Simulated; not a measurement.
Single-point calculation of Ti$_{2}$O$_{3}$

Ti$_{2}$O$_{3}$ (10 atoms in the cell), computed with DFT r2SCAN, scalar-relativistic, plane waves, PAW, no spin polarisation.

The structure derives from a Materials Project entry. It belongs to a series of runs on one base structure; here: strain +0.050 along x and y, +0.050 along z, atoms carried along. Figures and captions count atoms from 1; the log counts them from 0 in places.

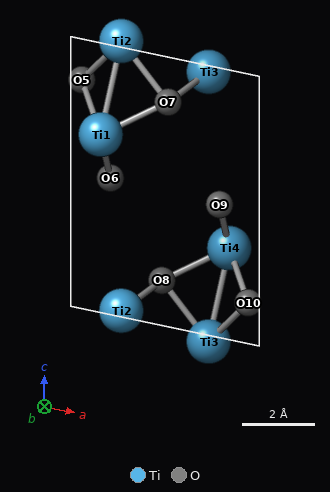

Fig. 1: The input geometry (ball-and-stick view of the cell of the calculation, along the b axis; atoms are numbered from 1 in the order of the input). An atom can appear more than once, as a periodic image.

The input
```yaml
crystal:
  lattice:
    - [5.4144246815, 0.0, -0.0067114484]
    - [0.0, 3.1582055701, 0.0]
    - [-1.5556837208, 0.0, 7.4276479476]
  atoms:
    - { symbol: Ti, position: [0.1584604163, 0.25, 0.660141765] }
    - { symbol: Ti, position: [0.2680205332, 0.25, 0.0229670241] }
    - { symbol: Ti, position: [0.7319794668, 0.75, 0.9770329759] }
    - { symbol: Ti, position: [0.8415395837, 0.75, 0.339858235] }
    - { symbol: O, position: [0.0586514813, 0.75, 0.8485841424] }
    - { symbol: O, position: [0.2101914214, 0.75, 0.5064146484] }
    - { symbol: O, position: [0.5163637872, 0.25, 0.8330665576] }
    - { symbol: O, position: [0.4836362128, 0.75, 0.1669334424] }
    - { symbol: O, position: [0.7898085786, 0.25, 0.4935853516] }
    - { symbol: O, position: [0.9413485187, 0.25, 0.1514158576] }
basis:
  ecutwfc: 500
kpoints:
  mp_grid: { grid: [8, 12, 6] }
hamiltonian:
  xc: r2scan
scf:
  occupations: { method: gaussian, width: 0.03 }
output:
  forces: true
  stress: true
  eigenvalues: true
  write_density: true
  write_potential: true
  elf: true
  volumetric_format: npy
```

Launched with:
```bash
dft run input.yaml --threads 2 --pin off --max-ram 5120MiB --backend cpu --events-out ev --progress --plain --runs-dir out
```

The program's output
```
Engine: dft, x86_64-unknown-linux-gnu
Pseudopotentials: kind: paw
Pseudopotential: Ti, paw, valence charge 12, recommended cutoff 500 eV (meta_gga), Ti.paw
Pseudopotential: O, paw, valence charge 6, recommended cutoff 500 eV (meta_gga), O.paw
Functional definition: r2SCAN
  parameter k0 = 0.174
  parameter k1 = 0.065
  parameter a1 = 4.9479
  exchange = r2scan_x(k0 = k0, k1 = k1, a1 = a1)
  correlation = r2scan_c
Crystal: 10 atoms, lattice volume = 126.979 Å³
Basis set: ecut = 500 eV, 3205 PW (Γ), exchange–correlation on 160×96×240 points (64 copies of the dense FFT grid, shifted against one another)
Bands: 52, of which v1, the nominal top of the filled ones, is band 42 counted from 1 (41 counted from 0)
Symmetry: 4 space group operations
Space group: P21/m (ITA 11), of the structure as read, at distance tolerance 5.0e-5 Å
k-points: 182 of 576
Non-local potential: Ti, projectors of the file, l = 0: 3, l = 1: 2, l = 2: 3, l = 3: 1
Non-local potential: O, projectors of the file, l = 0: 2, l = 1: 2, l = 2: 1
PAW form: soft (Blöchl's): semilocal exchange-correlation on the pseudo side does not see the compensation charge
PAW frozen core: Ti, regenerated for the run's functional (the file was generated under x = pbe(κ = 0.804, μ = 0.2195149727645171), c = pbe(β = 0.06672455060314922))
PAW frozen core: O, regenerated for the run's functional (the file was generated under x = pbe(κ = 0.804, μ = 0.2195149727645171), c = pbe(β = 0.06672455060314922))
PAW one-centre angular grid: Ti, 590 points (default); XC on 160 Gauss nodes
PAW one-centre angular grid: O, 302 points (default); XC on 160 Gauss nodes
Initial density: superposition of atomic densities (neutral atoms: chi_scale 0, normalization atom), corrected by the library's trained network
Initial wavefunctions: pseudopotential atomic-orbital guess
Functional: x = r2scan, c = r2scan; τ floored in thin density (d = 2e-4 eV/Å³)
SCF iter   1: F=—  HF=-13442.370144 eV  |F-HF|=—  |Δ(HF+E_count)|=         —  Δρ=2.41e-2  dr2=7.71e-1  dr2_τ=4.43e-1  ethr=1.77e-3  ⟨swp⟩=5.8  Hψ=36118  notcnv=0
preconditioner: auto → Resta (q_TF=auto, 2.547 Å⁻¹)  ε∞=6.7  [insulator: Δε(μ)=0.323 eV  Ē_g=9.980 eV  σ=0.030 eV  W_gap=1.00  n_scr=34 (ndim 8)  ℏωp=23.8 eV  f_vac=0.103  D(μ)=0.00/eV (n_scr^D=0)  ε∞_Penn≈6.7]
SCF iter   2: F=—  HF=-13442.513458 eV  |F-HF|=—  |Δ(HF+E_count)|=   1.43e-1  Δρ=1.31e-2  dr2=1.56e-1  dr2_τ=3.50e-2  ethr=9.18e-4  ⟨swp⟩=3.7  Hψ=20534  notcnv=0  defer=468
SCF iter   3: F=—  HF=-13442.514992 eV  |F-HF|=—  |Δ(HF+E_count)|=   1.53e-3  Δρ=9.59e-3  dr2=2.08e-1  dr2_τ=7.86e-3  ethr=1.85e-4  ⟨swp⟩=3.1  Hψ=15046  notcnv=0  defer=468
SCF iter   4: F=—  HF=-13442.505216 eV  |F-HF|=—  |Δ(HF+E_count)|=   9.78e-3  Δρ=4.61e-3  dr2=3.61e-2  dr2_τ=2.25e-3  ethr=1.85e-4  ⟨swp⟩=2.8  Hψ=11080  notcnv=0  defer=458
SCF iter   5: F=—  HF=-13442.504670 eV  |F-HF|=—  |Δ(HF+E_count)|=   5.45e-4  Δρ=2.33e-3  dr2=8.34e-3  dr2_τ=2.71e-4  ethr=4.30e-5  ⟨swp⟩=2.1  Hψ=10821  notcnv=0  defer=427
SCF iter   6: F=—  HF=-13442.504731 eV  |F-HF|=—  |Δ(HF+E_count)|=   6.04e-5  Δρ=5.82e-4  dr2=6.58e-4  dr2_τ=3.99e-5  ethr=9.92e-6  ⟨swp⟩=2.6  Hψ=13105  notcnv=0  defer=409
SCF iter   7: F=—  HF=-13442.504777 eV  |F-HF|=—  |Δ(HF+E_count)|=   4.61e-5  Δρ=2.09e-4  dr2=1.08e-4  dr2_τ=6.38e-6  ethr=7.83e-7  ⟨swp⟩=2.3  Hψ=12977  notcnv=0  defer=405
SCF iter   8: F=—  HF=-13442.504781 eV  |F-HF|=—  |Δ(HF+E_count)|=   4.29e-6  Δρ=8.02e-5  dr2=1.65e-5  dr2_τ=5.09e-7  ethr=1.29e-7  ⟨swp⟩=2.0  Hψ=12630  notcnv=0  defer=405
SCF iter   9: F=—  HF=-13442.504786 eV  |F-HF|=—  |Δ(HF+E_count)|=   4.97e-6  Δρ=4.89e-5  dr2=2.62e-6  dr2_τ=3.48e-7  ethr=1.96e-8  ⟨swp⟩=2.0  Hψ=13783  notcnv=0  defer=405
SCF iter  10: F=—  HF=-13442.504786 eV  |F-HF|=—  |Δ(HF+E_count)|=   7.15e-8  Δρ=1.62e-5  dr2=4.48e-7  dr2_τ=3.25e-8  ethr=3.12e-9  ⟨swp⟩=2.0  Hψ=13730  notcnv=0  defer=405
SCF iter  11: F=-13442.504786 eV  HF=-13442.504786 eV  |F-HF|=1.38e-8  |Δ(HF+E_count)|=   5.38e-8  Δρ=4.78e-6  dr2=3.00e-8  dr2_τ=2.62e-9  ethr=1.19e-10  ⟨swp⟩=17.9  Hψ=64811  notcnv=0
SCF 1 converged in 11 iterations: F = -13442.504786 eV  dr2 = 3.00e-8
  greatest PAW one-centre occupation: 1.001 electrons in one spin orbital (limit 2), on the Ti atom at site 2 (counted from 0), in its partial waves of l = 1
```

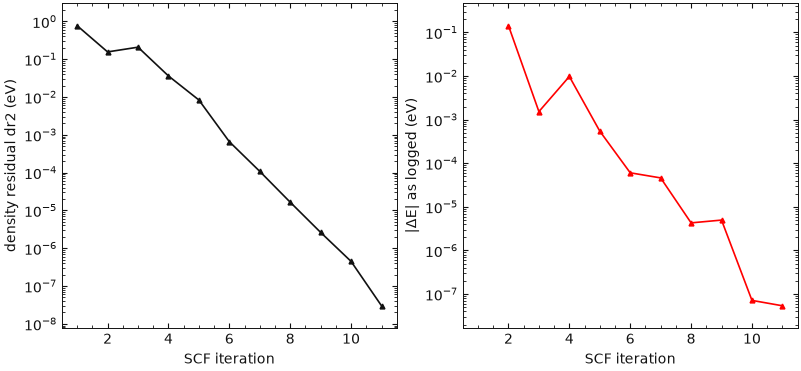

Fig. 2: Convergence of the self-consistent field: density residual dr2 and size of the energy change against the SCF iteration. The residual falls almost steadily, with no more than small rises.

```
SCF converged after 11 iterations
Free energy (F): -13442.504786 eV
Harris-Foulkes:  -13442.504786 eV  (|F-HF|=1.38e-8)
Internal energy: -13442.504786 eV  (E = F + TS)
E sigma→0 (E₀):  -13442.504786 eV
Fermi energy:    10.091958 eV
--- Per-component energies (eV) ---
  E_band       = -958.640713
  E_kinetic    = 2125.151558
  E_local      = -6620.549117  (includes V_loc(G=0)·N_el)
  E_nonlocal   = 306.007861
  E_hartree    = 2622.696761
  E_xc         = -809.992632
  E_vxc        = -1162.958317  (∫ρ·V_xc dr)
  E_paw        = -5178.894125  (= ΣΔE_a)
  E_vpaw       = -929.644075  (= ΣTr[D̂ρ^β])
  E_aug_tail   = 0.006406  (compensation charges beyond the density's cutoff)
  E_vtau       = 77.950497  (kinetic-family band-sum trace: ∫τ·v_τ [+ j·A + Jᵃ·Aᵃ] dr)
  E_ewald      = -5885.726023
  E_core_change = -1.205474  (= ΣΔE_core)
  E_smearing   = -0.000000  (= −TS)
  E_closure    = -0.000000  (closes the sum)
  Σ components = -13442.504786   (vs F -13442.504786, Δ=0.00e0)
--- Forces (eV/Å), atoms counted from 1 ---
  atom   1  Ti     0.21304999     0.00000000    -0.61134941
  atom   2  Ti     0.30037208     0.00000000    -0.36152039
  atom   3  Ti    -0.30037208     0.00000000     0.36152039
  atom   4  Ti    -0.21304999     0.00000000     0.61134941
  atom   5  O      0.21777097     0.00000000     0.56789001
  atom   6  O     -1.53618341     0.00000000     1.02931135
  atom   7  O     -0.54179125     0.00000000     1.04535754
  atom   8  O      0.54179125     0.00000000    -1.04535754
  atom   9  O      1.53618341     0.00000000    -1.02931135
  atom  10  O     -0.21777097     0.00000000    -0.56789001
  max |Σ_I F_I| component: 1.39e-16 eV/Å
--- Stress (GPa, compression-positive) ---
      -21.064987       0.000000      -1.958586
        0.000000     -24.935112       0.000000
       -1.958581       0.000000     -24.772211
  P = ⅓ Tr σ = -23.5908 GPa (-235.908 kbar)
--- Band table (eV; the first three rows and the last of 182) ---
  k-point 0: bands = ["-51.0357", "-51.0144", "-50.7096", "-50.6737", "-26.2880", "-26.2600", "-26.2582", "-26.2208", "-26.1767", "-26.1178", "-26.0463", "-25.9472", "-25.8878", "-25.8811", "-25.5705", "-25.5556", "-11.4274", "-10.7990", "-10.5763", "-10.4743", "-10.1403", "-9.7614", "2.5193", "2.6869", "3.4372", "3.4965", "3.8123", "3.9106", "4.0095", "4.1928", "4.5003", "4.6013", "4.7917", "5.1360", "5.1983", "5.2504", "5.6692", "6.0718", "6.1470", "6.5217", "9.2394", "9.3144", "10.2714", "10.3179", "10.3707", "10.6096", "10.9286", "10.9798", "11.2690", "11.3726", "11.7101", "11.7513"]
  k-point 1: bands = ["-51.0355", "-51.0145", "-50.7096", "-50.6737", "-26.2876", "-26.2610", "-26.2598", "-26.2210", "-26.1758", "-26.1245", "-26.0352", "-25.9472", "-25.8878", "-25.8812", "-25.5827", "-25.5464", "-11.4105", "-10.8087", "-10.6128", "-10.4782", "-10.1067", "-9.7611", "2.5005", "2.6165", "3.3813", "3.7019", "3.8722", "3.9119", "3.9951", "4.1520", "4.4748", "4.6321", "4.7608", "5.0370", "5.2648", "5.3210", "5.7265", "6.0209", "6.0347", "6.5066", "9.2045", "9.3898", "10.2843", "10.3435", "10.3552", "10.6004", "10.8901", "10.9689", "11.2903", "11.3646", "11.6519", "11.8207"]
  k-point 2: bands = ["-51.0353", "-51.0148", "-50.7095", "-50.6737", "-26.2853", "-26.2686", "-26.2594", "-26.2215", "-26.1717", "-26.1361", "-26.0164", "-25.9471", "-25.8878", "-25.8812", "-25.5977", "-25.5375", "-11.3720", "-10.8438", "-10.6617", "-10.4867", "-10.0512", "-9.7606", "2.4454", "2.5215", "3.4864", "3.8053", "3.9161", "3.9183", "3.9643", "4.1520", "4.5258", "4.7104", "4.7557", "4.9240", "5.2947", "5.4977", "5.5938", "5.8844", "5.9461", "6.4913", "9.1747", "9.4975", "10.2808", "10.3279", "10.4363", "10.5757", "10.8161", "10.9355", "11.3331", "11.3468", "11.6167", "11.8762"]
  k-point 181: bands = ["-51.0078", "-51.0078", "-50.6753", "-50.6753", "-26.4795", "-26.4795", "-26.2447", "-26.2447", "-26.1680", "-26.1680", "-26.0284", "-26.0284", "-25.9448", "-25.9448", "-25.5360", "-25.5360", "-10.8003", "-10.8003", "-10.4894", "-10.4894", "-9.8344", "-9.8344", "2.4433", "2.4433", "3.0624", "3.0624", "3.9310", "3.9310", "4.1637", "4.1637", "4.5783", "4.5783", "4.7663", "4.7663", "5.2374", "5.2374", "5.3331", "5.3331", "6.1445", "6.1445", "9.1991", "9.1991", "10.6419", "10.6419", "10.9158", "10.9158", "11.0002", "11.0002", "11.3320", "11.3320", "11.6206", "11.6206"]
```

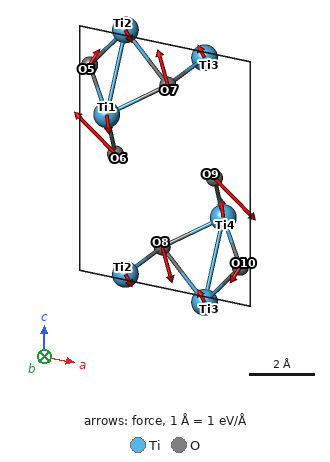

Fig. 3: Forces on the atoms as red arrows (ball-and-stick view of the cell of the calculation, along the b axis; atoms are numbered from 1 in the order of the input). The largest act on O6, O9 (1.85 eV/Å); O7, O8 (1.18 eV/Å); Ti1, Ti4 (0.65 eV/Å); O5, O10 (0.61 eV/Å). The geometry is not a stationary point of this energy.

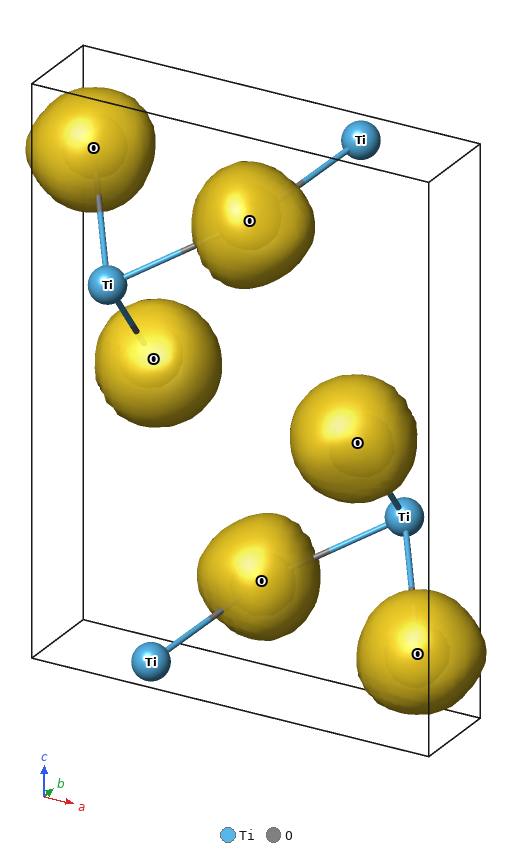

Fig. 4: Isosurface of the electron localisation function at 0.75 (yellow), seen slightly off an axis. Core shells and regions of very low density are left out. Sticks mark near contacts. The outline is the cell set on symmetry axes. Along the contacts the grid gives the following. Ti–O (2.02 Å): the ELF is about 0.20 at the midpoint. Ti–Ti (2.69 Å): the ELF is about 0.45 at the midpoint. The fields are those of the smooth PAW valence density.

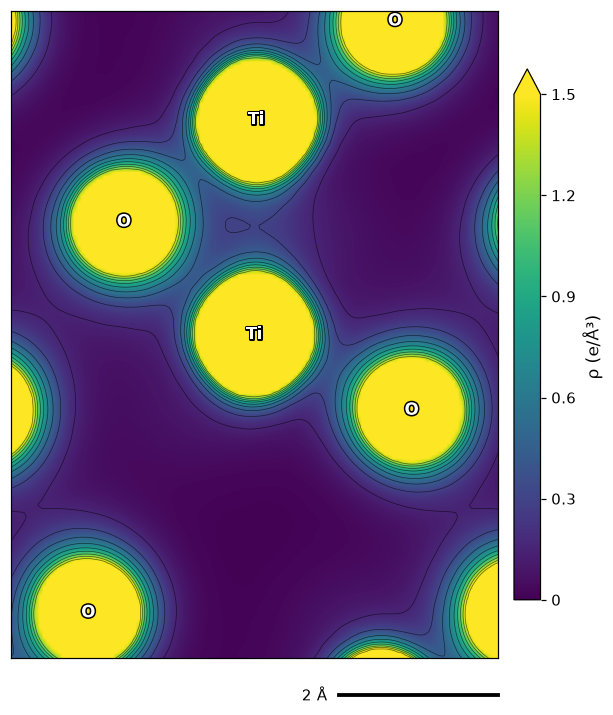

Fig. 5: Valence pseudo-density on the (010) plane of the conventional cell. The section cuts through Ti and O sites. Ti–Ti (2.69 Å): ρ is about 0.3 e/Å³ halfway. Ti–O (2.10 Å): ρ at the midpoint is about 0.47 e/Å³. Ti–O (2.16 Å): ρ is about 0.43 e/Å³ halfway. Ti–O (2.19 Å): ρ is about 0.39 e/Å³ halfway. Away from the nuclei the density in this plane falls to 0.008 e/Å³ at its lowest.

Results in brief

| quantity | value |
| --- | --- |
| outcome | converged |
| space group (tolerance 0.01 Å) | P2₁/m (11) |
| electrons treated | 84 |
| free energy | −13442.5048 eV |
| Fermi energy | 10.092 eV |
| gap on the k-point mesh | 0.33 eV |
| pressure | −23.59 GPa |
| largest force (length of the vector) | 1.849 eV/Å |
| hardware | 2 threads of Intel Xeon (Granite Rapids), 32 GiB of memory available, shared host |
| wall time | 56 s (CPU time 1.8 min) |
| peak memory | 1.4 GiB |

Notes

The cell is under a tension of 24 GPa at this level, so it is not at its volume of zero pressure.
